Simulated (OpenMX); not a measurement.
# SiO2: 7 runs along one coordinate

System: SiO2 (12 atoms in the cell).
Method: Kohn-Sham DFT of a periodic cell, LDA, OpenMX 2013 LDA set, no spin polarisation (OpenMX 3.8.5).

The 7 runs differ only in the geometry, by an even scaling of the cell at fixed fractional positions. The structure derives from a Materials Project entry.

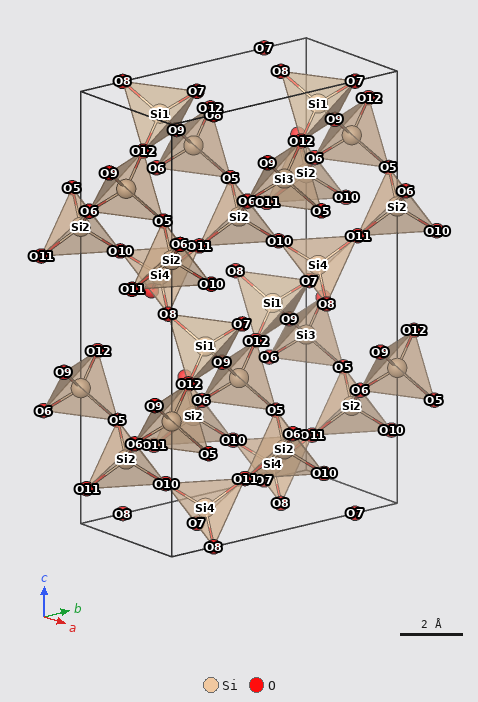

Figure 1. The structure of run 4 (polyhedral view of the cell 4 times as large as that of the calculation, set on its symmetry axes, seen at an oblique angle; polyhedra are completed across the faces of the cell; atoms are numbered from 1 in the order of the input). An atom can appear more than once, as a periodic image.

**Input of run 4**
```
System.CurrrentDirectory             ./
System.Name                          SiO2
DATA.PATH                            ./DFT_DATA13
level.of.stdout                      1
level.of.fileout                     0
Species.Number                       2
<Definition.of.Atomic.Species
  Si  Si7.0-s2p2d1           Si_CA13
  O   O6.0-s2p2d1            O_CA13
Definition.of.Atomic.Species>

Atoms.Number                         12
Atoms.SpeciesAndCoordinates.Unit     FRAC
<Atoms.SpeciesAndCoordinates
    1  Si    0.9367689200    0.9367689200    0.5632310800   2.000  2.000
    2  Si    0.6867689200    0.6867689200    0.3132310800   2.000  2.000
    3  Si    0.3132310800    0.3132310800    0.6867689200   2.000  2.000
    4  Si    0.5632310800    0.5632310800    0.9367689200   2.000  2.000
    5  O     0.0634396000    0.4365604000    0.0634396000   3.000  3.000
    6  O     0.4365604000    0.0634396000    0.4365604000   3.000  3.000
    7  O     0.8134396000    0.1865604000    0.8134396000   3.000  3.000
    8  O     0.1865604000    0.8134396000    0.1865604000   3.000  3.000
    9  O     0.1250000000    0.6250000000    0.6250000000   3.000  3.000
   10  O     0.6250000000    0.6250000000    0.6250000000   3.000  3.000
   11  O     0.6250000000    0.6250000000    0.1250000000   3.000  3.000
   12  O     0.6250000000    0.1250000000    0.6250000000   3.000  3.000
Atoms.SpeciesAndCoordinates>

Atoms.UnitVectors.Unit               Ang
<Atoms.UnitVectors
     0.0000000000    4.7162571100    7.3627753715
     2.3595806657    0.0000000000    7.3627753715
     2.3595806657    4.7162571100    0.0000000000
Atoms.UnitVectors>

scf.XcType                           LDA
scf.SpinPolarization                 off
scf.ElectronicTemperature            580.226
scf.energycutoff                     400.0
scf.maxIter                          100
scf.EigenvalueSolver                 band
scf.Kgrid                            7 7 7
scf.Mixing.Type                      rmm-diisk
scf.Init.Mixing.Weight               0.05
scf.Min.Mixing.Weight                0.001
scf.Max.Mixing.Weight                0.3
scf.Mixing.History                   25
scf.Mixing.StartPulay                8
scf.criterion                        1.0e-8
scf.stress.tensor                    on
MD.Type                              nomd
Band.dispersion                      on
Band.Nkpath                          11
<Band.kpath
    8   0.000000  0.000000  0.000000    0.500000  0.000000  0.500000  G Y
    5   0.500000  0.000000  0.500000    1.000000  0.500000  0.500000  Y T
    8   1.000000  0.500000  0.500000    0.500000  0.500000  0.000000  T Z
    5   0.500000  0.500000  0.000000    0.000000  0.000000  0.000000  Z G
   11   0.000000  0.000000  0.000000    0.000000  0.338253  0.338253  G X
    9   0.000000  0.338253  0.338253    0.500000  0.213099  0.713099  X A1
    7   0.500000  0.213099  0.713099    0.500000  0.000000  0.500000  A1 Y
    5   1.000000  0.500000  0.500000    1.000000  0.661747  0.661747  T X1
    5   0.000000  0.338253  0.338253    0.500000  0.786901  0.286901  X A
    9   0.500000  0.786901  0.286901    0.500000  0.500000  0.000000  A Z
    9   0.500000  0.500000  0.500000    0.000000  0.000000  0.000000  L G
Band.kpath>
```

Command:
```bash
openmx SiO2.dat -nt 1 > SiO2.std
```

Lattice vectors (Å) and fractional positions of run 4:
```
   0.000000    4.716257    7.362775
   2.359581    0.000000    7.362775
   2.359581    4.716257    0.000000
Si  0.936769  0.936769  0.563231
Si  0.686769  0.686769  0.313231
Si  0.313231  0.313231  0.686769
Si  0.563231  0.563231  0.936769
O   0.063440  0.436560  0.063440
O   0.436560  0.063440  0.436560
O   0.813440  0.186560  0.813440
O   0.186560  0.813440  0.186560
O   0.125000  0.625000  0.625000
O   0.625000  0.625000  0.625000
O   0.625000  0.625000  0.125000
O   0.625000  0.125000  0.625000
```

Run 5 has the same physical settings and fractional positions; its lattice vectors (Å) are:
```
   0.000000    4.747492    7.411537
   2.375207    0.000000    7.411537
   2.375207    4.747492    0.000000
```

**Results, with one run withheld**

| run | volume per atom (Å³) | free energy per atom, from the lowest run given (meV) | gap on the mesh (eV) |
| --- | --- | --- | --- |
| 1 | 12.837 | 42.77 | 6.39 |
| 2 | 13.110 | 21.00 | 6.25 |
| 3 | 13.383 | 6.98 | 6.10 |
| 4 | 13.656 | 0.00 | 5.95 |
| 5 | 13.929 | ? | ? |
| 6 | 14.202 | 4.57 | 5.63 |
| 7 | 14.475 | 15.00 | 5.47 |

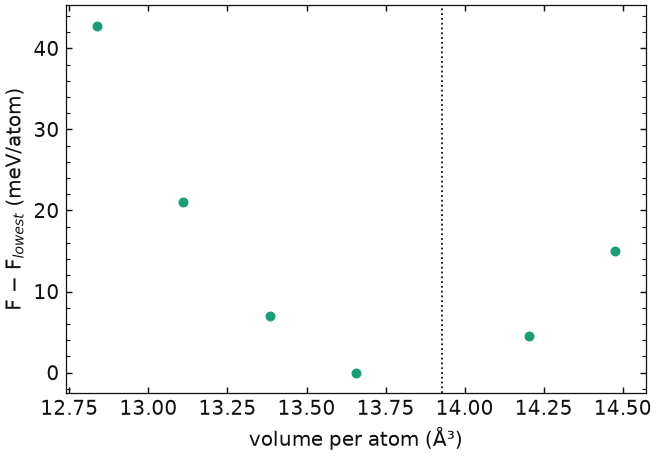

Figure 2. Free energy per atom of the runs given; the dotted line marks run 5.

Fit the runs given and predict run 5.

A cubic polynomial in V^(−2/3) (the Birch–Murnaghan form), fitted to the 6 runs given, misses them by under 0.01 meV per atom. With x = V^(−2/3) − 0.17560 Å⁻², it reads F = 1.0828 + 2234.7 x + 5.7388e+05 x² − 1.3484e+05 x³ (meV per atom). At run 5 it gives −0.61 meV per atom, and the run itself gives −0.60. The fit has its minimum at 13.819 Å³ per atom, where V d²F/dV² gives 179 GPa. Cell shape and fractional positions are held, so this is the stiffness under even scaling; the relaxed bulk modulus wasn't computed. The gap on the mesh goes, without turning, from 6.39 eV in run 1 to 5.47 eV in run 7; run 5 has 5.79 eV. These are gaps of this functional on this mesh, which can miss the band edges; they aren't the measured gap.

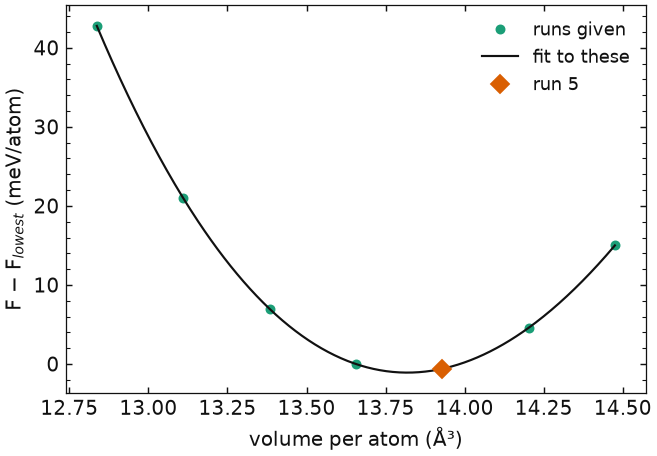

Figure 3. The fit and the withheld run.

**Some lines of the output (run 5)**
```
[...]
  Cell_Volume =   1127.977735712554 (Bohr^3)
        Total energy (Hartree) at MD = 1
   kloop=0
   kloop=1
   kloop=171
```

Notes: With a small basis of atomic orbitals these values can differ much from converged plane-wave results.

Wall time of the runs with 12 atoms in the input: LDA single point (6 runs), 5.2 to 5.5 min each; LDA band structure, 5.9 min. They ran on one thread of Arm Neoverse V2. The times give a sense of scale, and aren't a controlled comparison. The hosts were shared with other jobs.
